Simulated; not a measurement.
Single-point calculation of WSe$_{2}$

- system: WSe$_{2}$ (slab, 6 atoms in the cell)
- method: DFT, PBEsol, dispersion d3bj, plane waves, PAW, PAW set soft_1, no spin polarisation

The structure derives from an entry of the Crystallography Open Database. Figures and captions count atoms from 1; the log counts them from 0 in places.

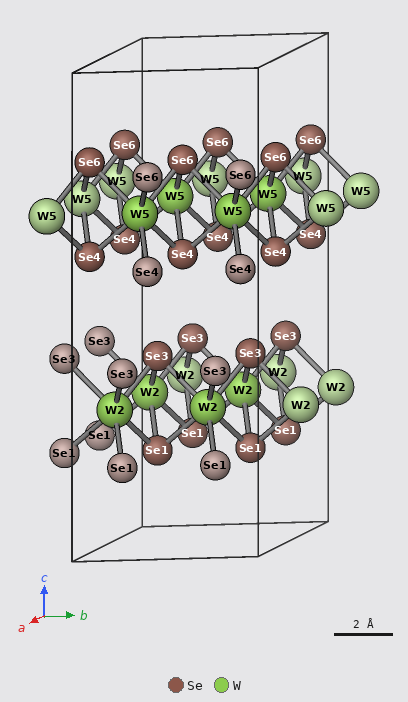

*The structure (ball-and-stick view of the 2 × 2 repeat of the cell, with the vacuum cut short, seen slightly off an axis; neighbours outside the cell are drawn fainter; atoms are numbered from 1 in the order of the input).*

Near neighbours in the crystal (not all of them lie inside the picture): Se has 3 W at 2.54 Å; W has 6 Se at 2.54 Å.

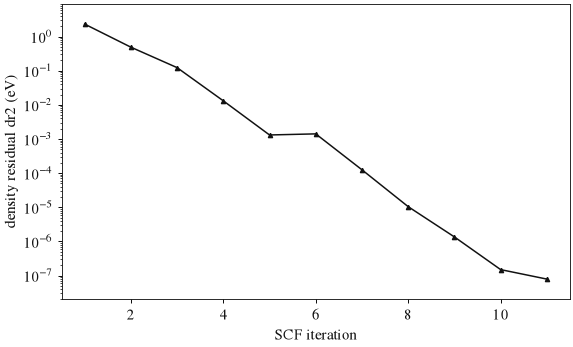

*Convergence of the self-consistent field: density residual dr2 against the SCF iteration.*

The residual falls almost steadily, with no more than small rises.

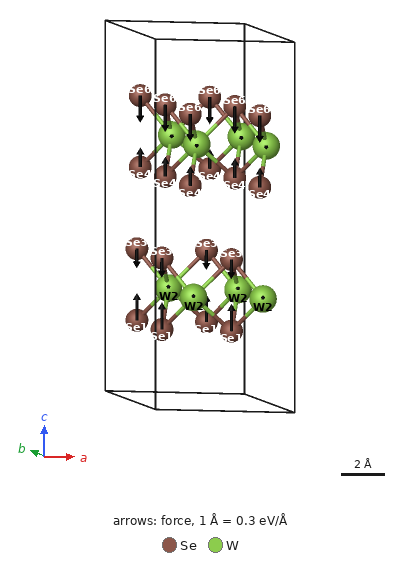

*Forces on the atoms as black arrows (ball-and-stick view of the 2 × 2 repeat of the cell, with the vacuum cut short, seen slightly off an axis; atoms are numbered from 1 in the order of the input).*

The largest act on Se1, Se6 (0.39 eV/Å); Se3, Se4 (0.28 eV/Å). The geometry is not a stationary point of this energy.

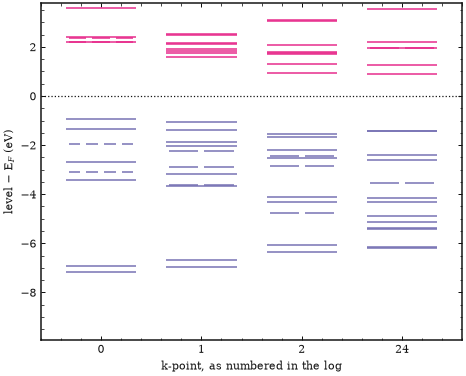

*Kohn–Sham levels near the Fermi level (dotted) at the few k-points that the log prints; levels within 0.02 eV of each other stand side by side.*

Among these points the highest filled and lowest empty levels are 1.84 eV apart; the gap on the full mesh, 1.54 eV, has an edge at a point that isn't printed.

These pictures come from the run below.

### Input
```yaml
crystal:
  lattice:
    - [3.2854929596, 0.0, 0.0]
    - [-1.6427464798, 2.8453203669, 0.0]
    - [0.0, 0.0, 24.2386467078]
  atoms:
    - { symbol: Se, position: [0.3333333333, 0.6666666667, 0.1856539292] }
    - { symbol: W, position: [0.6666666667, 0.3333333333, 0.2551570536] }
    - { symbol: Se, position: [0.3333333333, 0.6666666667, 0.324660178] }
    - { symbol: Se, position: [0.5, 1.0, 0.4777215285] }
    - { symbol: W, position: [0.8333333333, 0.6666666667, 0.5472246529] }
    - { symbol: Se, position: [0.5, 1.0, 0.6167277773] }
kpoints:
  mp_grid: { grid: [9, 9, 1] }
hamiltonian:
  xc: pbesol
  pseudopotentials: { kind: paw, paw: { folder: soft_1 } }
  dispersion: d3bj
scf:
  occupations: { method: gaussian, width: 0.05 }
output:
  forces: true
  eigenvalues: true
efield:
  axis: 3
  dipole_correction: true
  ramp_width: 0.04
accuracy: high
```

Launch command:
```bash
dft run input.yaml --threads 1 --pin off --max-ram 3072MiB --backend cpu --events-out ev --progress --plain --runs-dir out
```

### What the program printed
```
Warning: [file] the record states the generating functional pbe (its physics header spells it `PBE`), which answers neither for hamiltonian.xc's functional nor for the pbesol family's — results may be inconsistent (PPs are generated against a specific XC)
Warning: [file] the record states the generating functional pbe (its physics header spells it `PBE`), which answers neither for hamiltonian.xc's functional nor for the pbesol family's — results may be inconsistent (PPs are generated against a specific XC)
Engine: dft, x86_64-unknown-linux-gnu
Pseudopotentials: kind: paw
Pseudopotential: Se, paw, valence charge 16, recommended cutoff 420 eV (normal), [file]
Pseudopotential: W, paw, valence charge 14, recommended cutoff 420 eV (normal), [file]
Functional definition: PBEsol
  exchange = pbesol_x
  correlation = pbesol_c
Crystal: 6 atoms, lattice volume = 226.590 Å³
Basis set: ecut = 420 eV, 4497 PW (Γ), exchange–correlation on 50×50×384 points (8 copies of the dense FFT grid, shifted against one another)
Bands: 56, of which v1, the nominal top of the filled ones, is band 46 counted from 1 (45 counted from 0)
Symmetry: 2 space group operations
Space group: Cm (ITA 8), of the structure as read, at distance tolerance 6.1e-5 Å
k-points: 25 of 81 (time reversal used)
Non-local potential: Se, projectors of the file, l = 0: 2, l = 1: 2, l = 2: 3, l = 3: 1
Non-local potential: W, projectors of the file, l = 0: 3, l = 1: 2, l = 2: 2, l = 3: 1
PAW form: soft (Blöchl's): semilocal exchange-correlation on the pseudo side does not see the compensation charge
PAW frozen core: Se, regenerated for the run's functional, and the local potential with it (the file was generated under x = pbe(κ = 0.804, μ = 0.2195149727645171), c = pbe(β = 0.06672455060314922))
PAW frozen core: W, regenerated for the run's functional, and the local potential with it (the file was generated under x = pbe(κ = 0.804, μ = 0.2195149727645171), c = pbe(β = 0.06672455060314922))
PAW one-centre angular grid: Se, 590 points (default); XC on 64 Gauss nodes
PAW one-centre angular grid: W, 590 points (default); XC on 64 Gauss nodes
Initial density: superposition of atomic densities (neutral atoms: chi_scale 0, normalization atom)
Initial wavefunctions: pseudopotential atomic-orbital guess
Functional: x = pbesol(κ = 0.804, μ = 0.12345679012345678), c = pbesol(β = 0.046)
iter 1 solved again at ethr=2.48e-3 eV; its pass at ethr=3.10e-3 eV (dr2=2.28e0 eV) is discarded
SCF iter   1: F=—  HF=-42218.245431 eV  |F-HF|=—  |Δ(HF+E_count)|=         —  Δρ=2.50e-2  dr2=2.32e0  ethr=2.48e-3  p=-0.000 e·Å  D=-1.14e-6 V/Å  ΔV_dip=0.00 eV  dr2_dipole=1.67e-7  V_vac-E_F(+/−)=5.78/5.78 eV  ⟨swp⟩=1.0  Hψ=7468  notcnv=0
efield: sawtooth ramp at fractional position 0.8812 (placed from the atoms, in the widest stretch of the axis that holds none; the zero of the levels goes with the place), width 0.0400; the density the first Hamiltonian is built on has a dipole p = -0.000 e·Å; the dipole correction subtracts the counter field D = -1.14e-6 V/Å, which shifts the + side's vacuum level by +0.00 eV against the − side's; the planar-averaged density in the ramp window peaks in size at 1.4e-5 e/Å³
preconditioner: auto → Resta (q_TF=auto, 2.348 Å⁻¹)  ε∞=3.7  [insulator: Δε(μ)=1.571 eV  Ē_g=9.039 eV  σ=0.050 eV  W_gap=1.00  n_scr=60 (ndim 8)  ℏωp=14.8 eV  f_vac=0.448  D(μ)=0.00/eV (n_scr^D=0)  ε∞_Penn≈3.7  vacuum switching on, ρ_ref=5.9e-3 e/Å³]
SCF iter   2: F=—  HF=-42217.706607 eV  |F-HF|=—  |Δ(HF+E_count)|=   5.39e-1  Δρ=1.36e-2  dr2=4.89e-1  ethr=2.48e-3  p=-0.000 e·Å  D=-8.34e-5 V/Å  ΔV_dip=0.00 eV  dr2_dipole=3.43e-8  V_vac-E_F(+/−)=5.06/5.06 eV  ⟨swp⟩=2.7  Hψ=2454  notcnv=0  defer=14
SCF iter   3: F=—  HF=-42217.571926 eV  |F-HF|=—  |Δ(HF+E_count)|=   1.35e-1  Δρ=3.95e-3  dr2=1.23e-1  ethr=5.31e-4  p=-0.000 e·Å  D=-1.51e-4 V/Å  ΔV_dip=0.00 eV  dr2_dipole=1.52e-7  V_vac-E_F(+/−)=4.69/4.69 eV  ⟨swp⟩=3.0  Hψ=2372  notcnv=0  defer=24
SCF iter   4: F=—  HF=-42217.556709 eV  |F-HF|=—  |Δ(HF+E_count)|=   1.52e-2  Δρ=1.74e-3  dr2=1.31e-2  ethr=1.34e-4  p=-0.000 e·Å  D=-2.13e-4 V/Å  ΔV_dip=0.01 eV  dr2_dipole=1.24e-8  V_vac-E_F(+/−)=4.46/4.46 eV  ⟨swp⟩=2.2  Hψ=1950  notcnv=0  defer=56
SCF iter   5: F=—  HF=-42217.557038 eV  |F-HF|=—  |Δ(HF+E_count)|=   3.29e-4  Δρ=4.80e-4  dr2=1.31e-3  ethr=1.42e-5  p=-0.000 e·Å  D=-2.02e-4 V/Å  ΔV_dip=0.00 eV  dr2_dipole=4.74e-8  V_vac-E_F(+/−)=4.43/4.42 eV  ⟨swp⟩=2.0  Hψ=1925  notcnv=0  defer=70
SCF iter   6: F=—  HF=-42217.557619 eV  |F-HF|=—  |Δ(HF+E_count)|=   5.81e-4  Δρ=2.90e-4  dr2=1.41e-3  ethr=1.43e-6  p=-0.000 e·Å  D=-2.60e-4 V/Å  ΔV_dip=0.01 eV  dr2_dipole=1.01e-7  V_vac-E_F(+/−)=4.37/4.37 eV  ⟨swp⟩=2.4  Hψ=2442  notcnv=0  defer=70
SCF iter   7: F=—  HF=-42217.557665 eV  |F-HF|=—  |Δ(HF+E_count)|=   4.66e-5  Δρ=1.19e-4  dr2=1.25e-4  ethr=1.43e-6  p=-0.000 e·Å  D=-2.25e-4 V/Å  ΔV_dip=0.01 eV  dr2_dipole=8.49e-9  V_vac-E_F(+/−)=4.36/4.36 eV  ⟨swp⟩=2.0  Hψ=1542  notcnv=0  defer=70
SCF iter   8: F=—  HF=-42217.557677 eV  |F-HF|=—  |Δ(HF+E_count)|=   1.15e-5  Δρ=5.25e-5  dr2=1.04e-5  ethr=1.36e-7  p=-0.000 e·Å  D=-2.35e-4 V/Å  ΔV_dip=0.01 eV  dr2_dipole=7.46e-11  V_vac-E_F(+/−)=4.35/4.35 eV  ⟨swp⟩=2.9  Hψ=2538  notcnv=0  defer=70
SCF iter   9: F=—  HF=-42217.557598 eV  |F-HF|=—  |Δ(HF+E_count)|=   7.86e-5  Δρ=1.30e-5  dr2=1.35e-6  ethr=1.13e-8  p=-0.000 e·Å  D=-2.25e-4 V/Å  ΔV_dip=0.01 eV  dr2_dipole=5.04e-9  V_vac-E_F(+/−)=4.35/4.34 eV  ⟨swp⟩=2.2  Hψ=1933  notcnv=0  defer=70
SCF iter  10: F=—  HF=-42217.557598 eV  |F-HF|=—  |Δ(HF+E_count)|=   2.83e-7  Δρ=4.47e-6  dr2=1.49e-7  ethr=1.46e-9  p=-0.000 e·Å  D=-2.47e-4 V/Å  ΔV_dip=0.01 eV  dr2_dipole=2.76e-8  V_vac-E_F(+/−)=4.34/4.34 eV  ⟨swp⟩=2.2  Hψ=2315  notcnv=0  defer=70
SCF iter  11: F=-42217.557598 eV  HF=-42217.557598 eV  |F-HF|=8.08e-8  |Δ(HF+E_count)|=   2.12e-8  Δρ=2.84e-6  dr2=7.86e-8  ethr=1.09e-10  p=-0.000 e·Å  D=-2.14e-4 V/Å  ΔV_dip=0.01 eV  dr2_dipole=3.09e-8  V_vac-E_F(+/−)=4.34/4.34 eV  ⟨swp⟩=12.8  Hψ=6574  notcnv=0
SCF 1 converged in 11 iterations: F = -42217.557598 eV  dr2 = 7.86e-8
  greatest PAW one-centre occupation: 1.000 electrons in one spin orbital (limit 2), on the Se atom at site 2 (counted from 0), in its partial waves of l = 2
SCF converged after 11 iterations
Free energy (F): -42217.557598 eV
Harris-Foulkes:  -42217.557598 eV  (|F-HF|=8.08e-8)
Internal energy: -42217.557598 eV  (E = F + TS)
E sigma→0 (E₀):  -42217.557598 eV
Fermi energy:    4.923502 eV
Dipole field:    D = -0.000437 V/Å  (p = -0.000547 e·Å, saw-weighted, corrected)
Work function:   Φ+ = 4.3467 eV   Φ− = 4.3361 eV
Levels:          The Fermi level and band energies are counted from a zero that moves with the ramp; work functions are not
--- Per-component energies (eV) ---
  E_band       = -2464.955294
  E_kinetic    = 1287.893724
  E_local      = -81203.768906  (includes V_loc(G=0)·N_el)
  E_nonlocal   = -1455.658406
  E_hartree    = 40407.969573
  E_xc         = -870.628494
  E_vxc        = -824.341412  (∫ρ·V_xc dr)
  E_paw        = -25247.331006  (= ΣΔE_a)
  E_vpaw       = -1085.004212  (= ΣTr[D̂ρ^β])
  E_aug_tail   = -0.001226  (compensation charges beyond the density's cutoff)
  E_efield     = 0.000000  (sawtooth field / dipole correction)
  E_vefield    = 0.000000  (∫n·V_field dr)
  E_ewald      = 24861.532091
  E_disp       = -2.042471  (pairwise vdW)
  E_core_change = 4.477523  (= ΣΔE_core)
  E_smearing   = -0.000000  (= −TS)
  E_closure    = -0.000000  (closes the sum)
  Σ components = -42217.557598   (vs F -42217.557598, Δ=0.00e0)
--- Forces (eV/Å), atoms counted from 1 ---
  atom   1  Se     0.00000000     0.00091185     0.38501136
  atom   2  W      0.00000000    -0.00658834     0.05068662
  atom   3  Se     0.00000000    -0.02127798    -0.27456169
  atom   4  Se     0.00000000     0.01934163     0.27573586
  atom   5  W      0.00000000     0.00750849    -0.05237017
  atom   6  Se     0.00000000     0.00010361    -0.38440111
  max |Σ_I F_I| component: 1.01e-4 eV/Å
--- Band table (eV; the first three rows and the last of 25) ---
  k-point 0: bands = ["-69.8131", "-69.8082", "-43.4161", "-43.4159", "-43.4127", "-43.4126", "-43.4109", "-43.4107", "-43.4075", "-43.4075", "-43.3863", "-43.3860", "-43.3809", "-43.3808", "-43.3806", "-43.3805", "-43.3754", "-43.3753", "-43.3738", "-43.3685", "-43.3673", "-43.3621", "-34.0679", "-34.0629", "-33.9228", "-33.9224", "-33.9178", "-33.9176", "-10.6988", "-10.6559", "-9.4709", "-9.3971", "-2.2639", "-1.9943", "1.5016", "1.8416", "1.8421", "1.8470", "1.8473", "2.2392", "2.9742", "2.9748", "2.9804", "2.9811", "3.5600", "3.9882", "7.1197", "7.1268", "7.1354", "7.1413", "7.2802", "7.2874", "7.2978", "7.3071", "8.5070", "8.7584"]
  k-point 1: bands = ["-69.8119", "-69.8070", "-43.4159", "-43.4156", "-43.4127", "-43.4121", "-43.4109", "-43.4102", "-43.4075", "-43.4069", "-43.3864", "-43.3861", "-43.3810", "-43.3810", "-43.3808", "-43.3807", "-43.3757", "-43.3754", "-43.3736", "-43.3683", "-43.3670", "-43.3618", "-34.0622", "-34.0572", "-33.9510", "-33.9458", "-33.9289", "-33.9244", "-10.5128", "-10.4700", "-9.3741", "-9.3034", "-2.0256", "-1.7551", "1.2465", "1.2965", "1.3058", "1.7447", "2.0215", "2.0282", "2.6696", "2.6789", "2.8723", "3.0653", "3.5457", "3.8693", "6.5275", "6.6849", "6.7540", "6.8525", "7.0414", "7.0801", "7.4205", "7.4495", "8.9883", "9.1943"]
  k-point 2: bands = ["-69.8088", "-69.8039", "-43.4159", "-43.4142", "-43.4127", "-43.4109", "-43.4108", "-43.4088", "-43.4075", "-43.4056", "-43.3869", "-43.3863", "-43.3815", "-43.3813", "-43.3812", "-43.3809", "-43.3762", "-43.3756", "-43.3729", "-43.3676", "-43.3664", "-43.3612", "-34.0477", "-34.0427", "-34.0218", "-34.0166", "-33.9455", "-33.9409", "-9.9988", "-9.9570", "-9.1082", "-9.0469", "-1.4195", "-1.1589", "0.1459", "0.1659", "0.5948", "0.8231", "2.0571", "2.0696", "2.4103", "2.4808", "2.4924", "2.7172", "3.2514", "3.3616", "5.8792", "6.2252", "6.6227", "6.6665", "6.7240", "6.9820", "7.9614", "8.0156", "9.6520", "9.8530"]
  k-point 24: bands = ["-69.8038", "-69.7989", "-43.4154", "-43.4126", "-43.4118", "-43.4100", "-43.4094", "-43.4077", "-43.4066", "-43.4042", "-43.3874", "-43.3870", "-43.3823", "-43.3820", "-43.3816", "-43.3813", "-43.3767", "-43.3761", "-43.3719", "-43.3666", "-43.3653", "-43.3601", "-34.1054", "-34.1008", "-34.0239", "-34.0189", "-34.0034", "-33.9983", "-8.9691", "-8.9294", "-8.5838", "-8.5375", "-1.2577", "-1.2182", "-0.4857", "-0.4478", "-0.2079", "0.0176", "0.5900", "0.7499", "1.3674", "1.3862", "2.3085", "2.5370", "3.4842", "3.5063", "5.8311", "6.1783", "6.8639", "6.8762", "6.8947", "7.1328", "8.4823", "8.7315", "10.5500", "10.8485"]
```

### Summary

| quantity | value |
| --- | --- |
| outcome | converged |
| electrons treated | 92 |
| free energy | −42217.5576 eV |
| Fermi energy | 4.924 eV |
| gap on the k-point mesh | 1.54 eV |
| largest force (length of the vector) | 0.385 eV/Å |
| hardware | 1 thread of AMD EPYC (Zen 3), 32 GiB of memory available, shared host |
| wall time | 39 s |
| peak memory | 0.61 GiB |

### Notes

Settings noted for this run: hamiltonian.xc set to pbesol (from pbe); accuracy set to high; basis.ecutwfc removed. The program warns: the PAW datasets were made with another functional. Spin–orbit coupling is left out, which matters for W.
